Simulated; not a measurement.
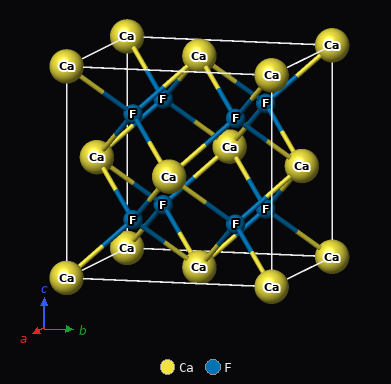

A ball-and-stick rendering, viewed slightly off an axis. The wireframe shows the conventional unit cell. Cell: a = 5.48 Å, b = 5.48 Å, c = 5.48 Å, α = 90.00°, β = 90.00°, γ = 90.00°.

The geometry is that of a structure as deposited in the Crystallography Open Database, scaled to 100.9 % of the listed volume, without relaxation. The program was used for an electronic-structure calculation on it.

Question: State composition, symmetry and coordination.

Answer: This is CaF₂. It is face-centred cubic, space group Fm-3m (No. 225). It belongs to the family called fluorite (CaF₂ type). The cell holds 12 atoms (4 Ca, 8 F), Z = 4. The coordination shell of Ca holds eight F in a cubic arrangement at about 2.4 Å. Around each F lie four Ca in a tetrahedral arrangement at about 2.4 Å. The bonds build a three-dimensional framework.

Electronic-structure method: DFT, PAW plane waves, PBE. Parameters: a 420 eV plane-wave basis, k-points about 0.25 Å⁻¹ apart, Fermi-Dirac smearing of 0.1 eV, no spin polarisation.

Question: What is the electronic character?

Answer: An insulator at this level, with a gap of 7.25 eV on the k-mesh.

Question: How are the electrons shared out in a Bader analysis?

Answer: Ca +1.67 e; F -0.83 e.

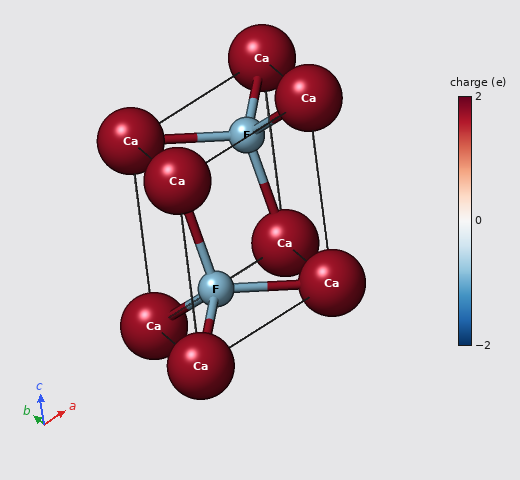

The atoms coloured by those charges. The run's cell of 3 atoms is drawn, so axes and origin can differ from the first picture.

Question: Has the structure come to rest?

Answer: No. All forces vanish to within 0.01 eV/Å. The pressure is 1.4 GPa, so the cell would expand.

The run behind this (3 atoms in its input) needed 8.2 s (wall time) on one thread (processor not recorded). The program was a development build.
